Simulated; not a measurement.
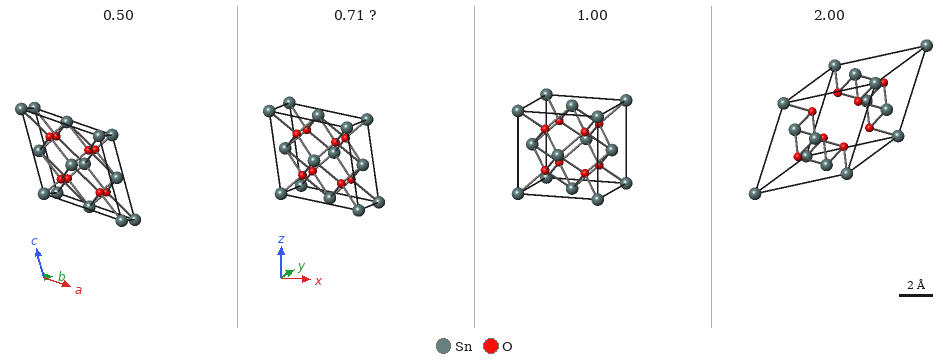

Solid SnO2 (Fm-3m): the ratio of the cell's length along [111] to its lengths across, counted as 1 for the reference, is changed at fixed volume (a trigonal path), with the atoms kept at their fractional coordinates. x, y and z are the Cartesian axes of the input. The picture is a ball-and-stick view of the conventional cell (4 times the calculation's cell), seen slightly off an axis. Lengths and directions refer to the drawn axes.

Level of theory: DFT PBE, scalar-relativistic, plane waves, PAW. (plane-wave cutoff 420 eV; k-point mesh 18 × 18 × 18; occupations gaussian; smearing width 0.15 eV; no spin polarisation). Energies (free energies at the smearing named) are counted from the relaxed crystal.

```csv
axial ratio over its reference value,ΔE (meV/atom)
0.50,5876
0.60,1924
0.71,?
0.85,51
1.00,0
1.41,−18
2.00,360
```

Question: Estimate the missing energy from the other rows, and compare with the calculation.

Answer: A straight line between the two neighbours gives 1100 meV/atom. A cubic through the four nearest rows (0.50, 0.60, 0.85, 1.00) gives, with Lagrange weights, (−0.2552)(5876) + (0.8526)(1924) + (0.5104)(51) + (−0.1078)(0) = 167 meV/atom. The calculation gives 498 meV/atom, so the cubic is 331 meV/atom too low and the straight line 602 meV/atom too high, as the curve bends upwards here.

The whole profile:

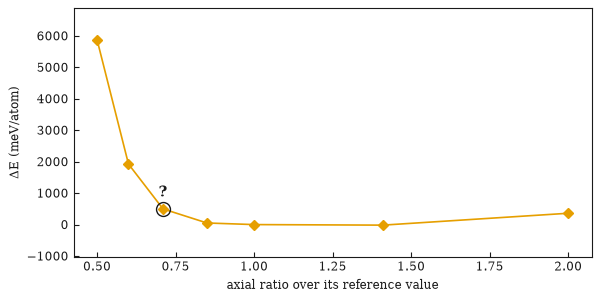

Run times: 7 of the runs behind this (PBE single point; inputs of 3 atoms) needed 7 to 18 s of wall time each (median 17 s), on one thread of Intel Xeon Platinum 8259CL (Skylake/Cascade Lake). Launch command: `dft run input.yaml --threads 1 --pin off --max-ram 2560MiB --backend cpu --events-out ev --progress --plain --runs-dir out`. The hosts were shared with other jobs. The program was a development build.
